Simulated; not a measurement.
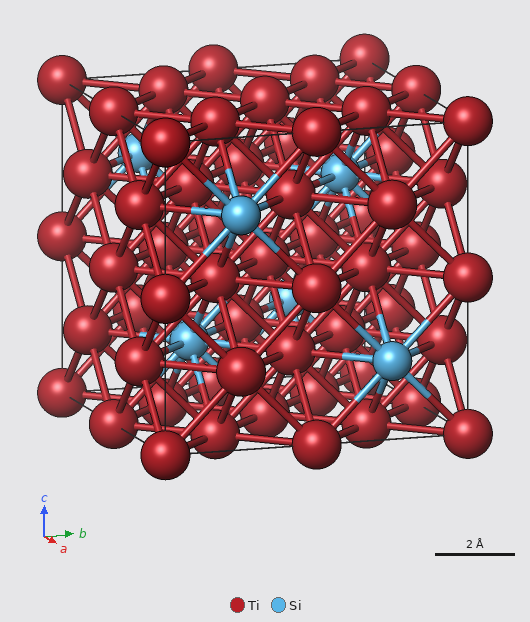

The starting structure (ball-and-stick view of the cell 4 times as large as that of the calculation, set on its symmetry axes, seen slightly off an axis). Near neighbours in the crystal (not all of them lie inside the picture): Ti has 2 Si at 2.88 Å and 10 Ti at 2.88 Å; Ti has 12 Ti at 2.88 Å; Si has 12 Ti at 2.88 Å.

**Geometry relaxation of Ti7Si (part 1 of 2)**

System: Ti7Si (Fm-3m, 8 atoms in the cell).
Method: DFT r2SCAN, scalar-relativistic, plane waves, PAW, no spin polarisation.

The structure derives from an entry of the Crystallography Open Database. It belongs to a series of runs on one base structure; here: 1 of 8 Ti sites taken by Si, cell and atoms relaxed.

**Log**
```
Engine: dft, x86_64-unknown-linux-gnu
Pseudopotentials: kind: paw
Pseudopotential: Ti, paw, valence charge 12, recommended cutoff 500 eV (meta_gga), Ti.paw
Pseudopotential: Si, paw, valence charge 4, recommended cutoff 500 eV (meta_gga), Si.paw
Functional definition: r2SCAN
  parameter k0 = 0.174
  parameter k1 = 0.065
  parameter a1 = 4.9479
  exchange = r2scan_x(k0 = k0, k1 = k1, a1 = a1)
  correlation = r2scan_c
Crystal: 8 atoms, lattice volume = 135.148 Å³
Basis set: ecut = 500 eV, 3479 PW (Γ), exchange–correlation on 180×180×180 points (64 copies of the dense FFT grid, shifted against one another)
Bands: 53, of which v1, the nominal top of the filled ones, is band 44 counted from 1 (43 counted from 0)
Symmetry: 48 space group operations
Space group: Fm-3m (ITA 225), of the structure as read, at distance tolerance 5.1e-5 Å
k-points: 29 of 512
Non-local potential: Ti, projectors of the file, l = 0: 3, l = 1: 2, l = 2: 3, l = 3: 1
Non-local potential: Si, projectors of the file, l = 0: 2, l = 1: 2, l = 2: 2
PAW form: soft (Blöchl's): semilocal exchange-correlation on the pseudo side does not see the compensation charge
PAW frozen core: Ti, regenerated for the run's functional (the file was generated under x = pbe(κ = 0.804, μ = 0.2195149727645171), c = pbe(β = 0.06672455060314922))
PAW frozen core: Si, regenerated for the run's functional (the file was generated under x = pbe(κ = 0.804, μ = 0.2195149727645171), c = pbe(β = 0.06672455060314922))
PAW one-centre angular grid: Ti, 590 points (default); XC on 160 Gauss nodes
PAW one-centre angular grid: Si, 302 points (default); XC on 160 Gauss nodes
Initial density: superposition of atomic densities (neutral atoms: chi_scale 0, normalization atom), corrected by the library's trained network
Initial wavefunctions: pseudopotential atomic-orbital guess
Functional: x = r2scan, c = r2scan; τ floored in thin density (d = 2e-4 eV/Å³)
SCF iter   1: F=—  HF=-18170.685852 eV  |F-HF|=—  |Δ(HF+E_count)|=         —  Δρ=1.48e-2  dr2=3.50e-1  dr2_τ=6.86e-2  ethr=1.77e-3  ⟨swp⟩=6.9  Hψ=6394  notcnv=0
preconditioner: auto → Kerker (q_TF=auto, 2.540 Å⁻¹)  [metal: Δε(μ)=0.021 eV  Ē_g=3.226 eV  σ=0.100 eV  W_gap=0.12  n_scr=26 (ndim 8)  ℏωp=18.1 eV  f_vac=0.000  D(μ)=11.59/eV (n_scr^D=136)]
SCF iter   2: F=—  HF=-18170.820166 eV  |F-HF|=—  |Δ(HF+E_count)|=   1.34e-1  Δρ=5.52e-3  dr2=5.18e-2  dr2_τ=3.54e-3  ethr=3.98e-4  ⟨swp⟩=3.0  Hψ=3082  notcnv=0  defer=55
SCF iter   3: F=—  HF=-18170.823166 eV  |F-HF|=—  |Δ(HF+E_count)|=   3.00e-3  Δρ=5.30e-3  dr2=7.86e-2  dr2_τ=3.32e-3  ethr=5.89e-5  ⟨swp⟩=2.1  Hψ=2156  notcnv=0  defer=55
SCF iter   4: F=—  HF=-18170.819574 eV  |F-HF|=—  |Δ(HF+E_count)|=   3.59e-3  Δρ=2.22e-3  dr2=7.10e-3  dr2_τ=4.86e-4  ethr=5.89e-5  ⟨swp⟩=2.0  Hψ=1955  notcnv=0  defer=55
SCF iter   5: F=—  HF=-18170.820979 eV  |F-HF|=—  |Δ(HF+E_count)|=   1.41e-3  Δρ=5.62e-4  dr2=4.68e-4  dr2_τ=9.08e-6  ethr=8.07e-6  ⟨swp⟩=2.0  Hψ=1929  notcnv=0  defer=55
SCF iter   6: F=—  HF=-18170.821061 eV  |F-HF|=—  |Δ(HF+E_count)|=   8.16e-5  Δρ=1.06e-4  dr2=2.47e-5  dr2_τ=5.80e-7  ethr=5.32e-7  ⟨swp⟩=2.0  Hψ=1918  notcnv=0  defer=55
SCF iter   7: F=—  HF=-18170.821138 eV  |F-HF|=—  |Δ(HF+E_count)|=   7.72e-5  Δρ=2.08e-5  dr2=4.50e-7  dr2_τ=2.20e-8  ethr=2.81e-8  ⟨swp⟩=2.0  Hψ=1962  notcnv=0  defer=55
SCF iter   8: F=—  HF=-18170.821138 eV  |F-HF|=—  |Δ(HF+E_count)|=   1.80e-7  Δρ=1.08e-5  dr2=3.50e-7  dr2_τ=7.99e-9  ethr=1.14e-10  ⟨swp⟩=11.8  Hψ=6275  notcnv=0
SCF iter   9: F=-18170.821138 eV  HF=-18170.821138 eV  |F-HF|=7.82e-10  |Δ(HF+E_count)|=   1.64e-8  Δρ=1.06e-6  dr2=1.73e-9  dr2_τ=7.06e-11  ethr=1.14e-10  ⟨swp⟩=3.0  Hψ=4784  notcnv=0
SCF 1 converged in 9 iterations: F = -18170.821138 eV  dr2 = 1.73e-9
  greatest PAW one-centre occupation: 1.001 electrons in one spin orbital (limit 2), on the Ti atom at site 6 (counted from 0), in its partial waves of l = 1
relax step   1: F+E_penalty+E_count = -18170.82113840 eV  Δ(F+E_penalty+E_count) = +0.000e0 eV  max|allowed force component| = 2.192e-29 eV/Å  Δτ_max = 0.0000 Å  P = -3.683 GPa  Ω = 135.148 Å³  (9 SCF iters, dr2 threshold 1.00e-7 eV, accepted)
Crystal: 8 atoms, lattice volume = 125.864 Å³
Basis set: ecut = 500 eV, 3143 PW (Γ), exchange–correlation on 180×180×180 points (64 copies of the dense FFT grid, shifted against one another)
Initial density: handed on by an earlier stage of this run
Initial wavefunctions: those handed on with the density
iter 1 solved again at ethr=1.15e-5 eV; its pass at ethr=3.10e-3 eV (dr2=1.01e-2 eV) is discarded
SCF iter   1: F=—  HF=-18170.233975 eV  |F-HF|=—  |Δ(HF+E_count)|=         —  Δρ=2.50e-3  dr2=1.02e-2  dr2_τ=2.68e-1  ethr=1.15e-5  ⟨swp⟩=1.2  Hψ=8070  notcnv=0
preconditioner: auto → Kerker (q_TF=auto, 2.570 Å⁻¹)  [metal: Δε(μ)=0.021 eV  Ē_g=3.295 eV  σ=0.100 eV  W_gap=0.12  n_scr=26 (ndim 8)  ℏωp=18.7 eV  f_vac=0.000  D(μ)=10.53/eV (n_scr^D=136)]
SCF iter   2: F=—  HF=-18170.798282 eV  |F-HF|=—  |Δ(HF+E_count)|=   5.64e-1  Δρ=1.79e-3  dr2=4.87e-3  dr2_τ=4.35e-4  ethr=1.15e-5  ⟨swp⟩=2.1  Hψ=3076  notcnv=0
SCF iter   3: F=—  HF=-18170.799268 eV  |F-HF|=—  |Δ(HF+E_count)|=   9.85e-4  Δρ=1.29e-3  dr2=3.55e-3  dr2_τ=1.58e-4  ethr=5.53e-6  ⟨swp⟩=2.0  Hψ=1847  notcnv=0
SCF iter   4: F=—  HF=-18170.799681 eV  |F-HF|=—  |Δ(HF+E_count)|=   4.13e-4  Δρ=5.13e-4  dr2=4.96e-4  dr2_τ=6.65e-5  ethr=4.03e-6  ⟨swp⟩=2.0  Hψ=1821  notcnv=0
SCF iter   5: F=—  HF=-18170.799768 eV  |F-HF|=—  |Δ(HF+E_count)|=   8.67e-5  Δρ=1.52e-4  dr2=3.81e-5  dr2_τ=4.40e-7  ethr=5.64e-7  ⟨swp⟩=1.9  Hψ=1774  notcnv=0
SCF iter   6: F=-18170.799766 eV  HF=-18170.799766 eV  |F-HF|=4.56e-8  |Δ(HF+E_count)|=   1.95e-6  Δρ=2.37e-5  dr2=5.67e-7  dr2_τ=3.44e-8  ethr=9.09e-10  ⟨swp⟩=5.3  Hψ=6560  notcnv=0
SCF 2 converged in 6 iterations: F = -18170.799766 eV  dr2 = 5.67e-7
  greatest PAW one-centre occupation: 1.001 electrons in one spin orbital (limit 2), on the Ti atom at site 0 (counted from 0), in its partial waves of l = 1
relax step   2: F+E_penalty+E_count = -18170.79976591 eV  Δ(F+E_penalty+E_count) = +2.137e-2 eV  max|allowed force component| = 2.398e-28 eV/Å  Δτ_max = 0.0000 Å  P = +5.078 GPa  Ω = 125.864 Å³  energy of the carried Pulay correction = +5.120e-3 eV  (6 SCF iters, dr2 threshold 8.00e-7 eV, rejected (line search))
Crystal: 8 atoms, lattice volume = 131.084 Å³
Basis set: ecut = 500 eV, 3383 PW (Γ), exchange–correlation on 180×180×180 points (64 copies of the dense FFT grid, shifted against one another)
iter 1 solved again at ethr=5.77e-6 eV; its pass at ethr=3.10e-3 eV (dr2=5.08e-3 eV) is discarded
SCF iter   1: F=—  HF=-18170.705200 eV  |F-HF|=—  |Δ(HF+E_count)|=         —  Δρ=1.70e-3  dr2=5.20e-3  dr2_τ=9.27e-2  ethr=5.77e-6  ⟨swp⟩=1.1  Hψ=7163  notcnv=0
preconditioner: auto → Kerker (q_TF=auto, 2.553 Å⁻¹)  [metal: Δε(μ)=0.005 eV  Ē_g=3.192 eV  σ=0.100 eV  W_gap=0.03  n_scr=26 (ndim 8)  ℏωp=18.3 eV  f_vac=0.000  D(μ)=11.48/eV (n_scr^D=136)]
SCF iter   2: F=—  HF=-18170.873175 eV  |F-HF|=—  |Δ(HF+E_count)|=   1.68e-1  Δρ=1.17e-3  dr2=2.13e-3  dr2_τ=1.71e-4  ethr=5.77e-6  ⟨swp⟩=2.0  Hψ=2971  notcnv=0
SCF iter   3: F=—  HF=-18170.873363 eV  |F-HF|=—  |Δ(HF+E_count)|=   1.89e-4  Δρ=7.73e-4  dr2=1.22e-3  dr2_τ=5.72e-5  ethr=2.42e-6  ⟨swp⟩=2.0  Hψ=1830  notcnv=0
SCF iter   4: F=—  HF=-18170.873514 eV  |F-HF|=—  |Δ(HF+E_count)|=   1.51e-4  Δρ=3.71e-4  dr2=2.34e-4  dr2_τ=2.78e-5  ethr=1.39e-6  ⟨swp⟩=2.0  Hψ=1802  notcnv=0
SCF iter   5: F=—  HF=-18170.873545 eV  |F-HF|=—  |Δ(HF+E_count)|=   3.07e-5  Δρ=2.13e-4  dr2=7.82e-5  dr2_τ=1.23e-6  ethr=2.66e-7  ⟨swp⟩=1.1  Hψ=1540  notcnv=0
SCF iter   6: F=—  HF=-18170.873541 eV  |F-HF|=—  |Δ(HF+E_count)|=   3.79e-6  Δρ=8.57e-5  dr2=1.17e-5  dr2_τ=2.36e-7  ethr=8.89e-8  ⟨swp⟩=2.0  Hψ=1907  notcnv=0
SCF iter   7: F=—  HF=-18170.873536 eV  |F-HF|=—  |Δ(HF+E_count)|=   4.87e-6  Δρ=3.15e-5  dr2=1.22e-6  dr2_τ=4.14e-8  ethr=1.33e-8  ⟨swp⟩=2.0  Hψ=1997  notcnv=0
SCF iter   8: F=—  HF=-18170.873610 eV  |F-HF|=—  |Δ(HF+E_count)|=   7.38e-5  Δρ=4.45e-6  dr2=2.81e-8  dr2_τ=1.45e-9  ethr=1.39e-9  ⟨swp⟩=2.0  Hψ=2037  notcnv=0
SCF iter   9: F=-18170.873610 eV  HF=-18170.873610 eV  |F-HF|=2.26e-10  |Δ(HF+E_count)|=  3.64e-11  Δρ=6.24e-7  dr2=5.40e-10  dr2_τ=2.41e-11  ethr=1.00e-12  ⟨swp⟩=3.3  Hψ=6178  notcnv=0
SCF 3 converged in 9 iterations: F = -18170.873610 eV  dr2 = 5.40e-10
  greatest PAW one-centre occupation: 1.001 electrons in one spin orbital (limit 2), on the Ti atom at site 2 (counted from 0), in its partial waves of l = 1
relax step   3: F+E_penalty+E_count = -18170.87361021 eV  Δ(F+E_penalty+E_count) = -5.247e-2 eV  max|allowed force component| = 4.456e-28 eV/Å  Δτ_max = 0.0000 Å  P = -0.200 GPa  Ω = 131.084 Å³  energy of the carried Pulay correction = +2.167e-3 eV  (9 SCF iters, accepted)
Crystal: 8 atoms, lattice volume = 130.858 Å³
Basis set: ecut = 500 eV, 3287 PW (Γ), exchange–correlation on 180×180×180 points (64 copies of the dense FFT grid, shifted against one another)
iter 1 solved again at ethr=8.54e-9 eV; its pass at ethr=3.10e-3 eV (dr2=7.51e-6 eV) is discarded
SCF iter   1: F=—  HF=-18170.873549 eV  |F-HF|=—  |Δ(HF+E_count)|=         —  Δρ=6.91e-5  dr2=8.56e-6  dr2_τ=1.62e-4  ethr=8.54e-9  ⟨swp⟩=2.0  Hψ=7068  notcnv=0
preconditioner: auto → Kerker (q_TF=auto, 2.554 Å⁻¹)  [metal: Δε(μ)=0.007 eV  Ē_g=3.202 eV  σ=0.100 eV  W_gap=0.04  n_scr=26 (ndim 8)  ℏωp=18.4 eV  f_vac=0.000  D(μ)=11.44/eV (n_scr^D=136)]
SCF iter   2: F=—  HF=-18170.873868 eV  |F-HF|=—  |Δ(HF+E_count)|=   3.19e-4  Δρ=4.82e-5  dr2=3.81e-6  dr2_τ=3.00e-7  ethr=8.54e-9  ⟨swp⟩=2.0  Hψ=2844  notcnv=0
SCF iter   3: F=—  HF=-18170.873868 eV  |F-HF|=—  |Δ(HF+E_count)|=   3.70e-7  Δρ=3.28e-5  dr2=2.36e-6  dr2_τ=1.05e-7  ethr=4.33e-9  ⟨swp⟩=2.0  Hψ=1834  notcnv=0
SCF iter   4: F=—  HF=-18170.873869 eV  |F-HF|=—  |Δ(HF+E_count)|=   2.33e-7  Δρ=1.34e-5  dr2=2.61e-7  dr2_τ=3.66e-8  ethr=2.68e-9  ⟨swp⟩=2.0  Hψ=1763  notcnv=0
SCF iter   5: F=-18170.873869 eV  HF=-18170.873869 eV  |F-HF|=4.04e-8  |Δ(HF+E_count)|=   5.43e-8  Δρ=6.88e-6  dr2=7.37e-8  dr2_τ=1.28e-9  ethr=1.13e-10  ⟨swp⟩=4.1  Hψ=4603  notcnv=0
SCF 4 converged in 5 iterations: F = -18170.873869 eV  dr2 = 7.37e-8
  greatest PAW one-centre occupation: 1.001 electrons in one spin orbital (limit 2), on the Ti atom at site 7 (counted from 0), in its partial waves of l = 1
relax step   4: F+E_penalty+E_count = -18170.87386866 eV  Δ(F+E_penalty+E_count) = -2.585e-4 eV  max|allowed force component| = 1.355e-28 eV/Å  Δτ_max = 0.0000 Å  P = +0.009 GPa  Ω = 130.858 Å³  energy of the carried Pulay correction = +2.291e-3 eV  (5 SCF iters, dr2 threshold 9.98e-8 eV, accepted)
Initial wavefunctions: pseudopotential atomic-orbital guess (no wavefunctions were taken with the density)
iter 1 solved again at ethr=3.08e-7 eV; its pass at ethr=3.10e-3 eV (dr2=2.71e-4 eV) is discarded
SCF iter   1: F=—  HF=-18170.871741 eV  |F-HF|=—  |Δ(HF+E_count)|=         —  Δρ=7.54e-5  dr2=8.35e-7  dr2_τ=9.69e-6  ethr=3.08e-7  ⟨swp⟩=3.5  Hψ=9644  notcnv=0
preconditioner: auto → Kerker (q_TF=auto, 2.554 Å⁻¹)  [metal: Δε(μ)=0.006 eV  Ē_g=3.202 eV  σ=0.100 eV  W_gap=0.04  n_scr=26 (ndim 8)  ℏωp=18.4 eV  f_vac=0.000  D(μ)=11.45/eV (n_scr^D=136)]
SCF iter   2: F=—  HF=-18170.871811 eV  |F-HF|=—  |Δ(HF+E_count)|=   7.09e-5  Δρ=4.11e-5  dr2=4.11e-7  dr2_τ=4.07e-7  ethr=9.49e-10  ⟨swp⟩=2.7  Hψ=2995  notcnv=0
SCF iter   3: F=—  HF=-18170.871812 eV  |F-HF|=—  |Δ(HF+E_count)|=   5.28e-7  Δρ=1.70e-5  dr2=6.52e-7  dr2_τ=3.30e-8  ethr=4.67e-10  ⟨swp⟩=2.1  Hψ=2079  notcnv=0
SCF iter   4: F=—  HF=-18170.871812 eV  |F-HF|=—  |Δ(HF+E_count)|=   2.23e-8  Δρ=7.37e-6  dr2=1.46e-7  dr2_τ=7.18e-9  ethr=4.67e-10  ⟨swp⟩=2.0  Hψ=1870  notcnv=0
SCF iter   5: F=—  HF=-18170.871812 eV  |F-HF|=—  |Δ(HF+E_count)|=   5.65e-9  Δρ=1.94e-6  dr2=8.70e-9  dr2_τ=1.03e-10  ethr=1.66e-10  ⟨swp⟩=1.9  Hψ=1689  notcnv=0
SCF iter   6: F=-18170.871812 eV  HF=-18170.871812 eV  |F-HF|=2.29e-10  |Δ(HF+E_count)|=  7.71e-10  Δρ=3.78e-7  dr2=3.29e-10  dr2_τ=1.23e-11  ethr=1.00e-12  ⟨swp⟩=4.4  Hψ=5557  notcnv=0
SCF 5 converged in 6 iterations: F = -18170.871812 eV  dr2 = 3.29e-10
relax step   5: F+E_penalty+E_count = -18170.87181194 eV  Δ(F+E_penalty+E_count) = +2.057e-3 eV  max|allowed force component| = 5.920e-29 eV/Å  Δτ_max = 0.0000 Å  P = -0.007 GPa  Ω = 130.858 Å³  stress off target by 6.72e-3 GPa  SCF on the basis re-selected at this cell (its energy is not comparable with the rows above)  (6 SCF iters)
```

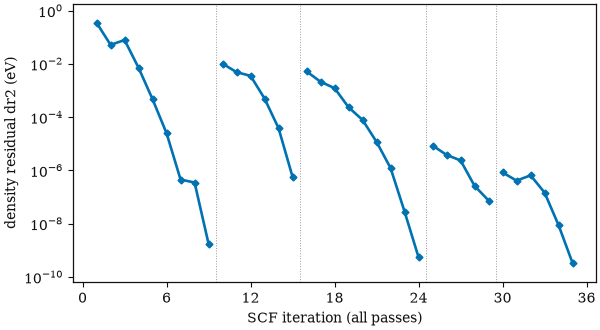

Convergence of the self-consistent field: density residual dr2 against the SCF iteration. The dotted lines part the SCF passes of the relaxation: geometry steps, rejected trials and re-solves on a re-selected basis. The 5 passes take 5 to 9 iterations each, 35 in all.

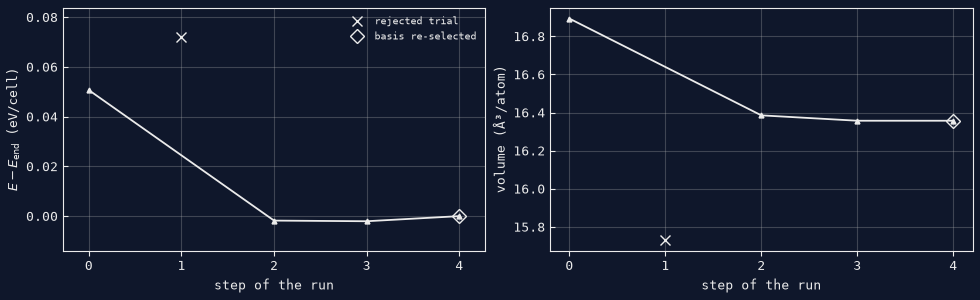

Progress of the relaxation, step by step (the first geometry is step 0 here and step 1 in the log).

The r2SCAN cell relaxation behind this (8 atoms in its input) needed 2.9 min on one thread of AMD EPYC 7R43 (Zen 3), with a peak memory of 0.96 GiB. Command: `dft run input.yaml --threads 1 --pin off --max-ram 2560MiB --backend cpu --events-out ev --progress --plain --runs-dir out`. The host was shared, so the time is rough. The program was a development build.
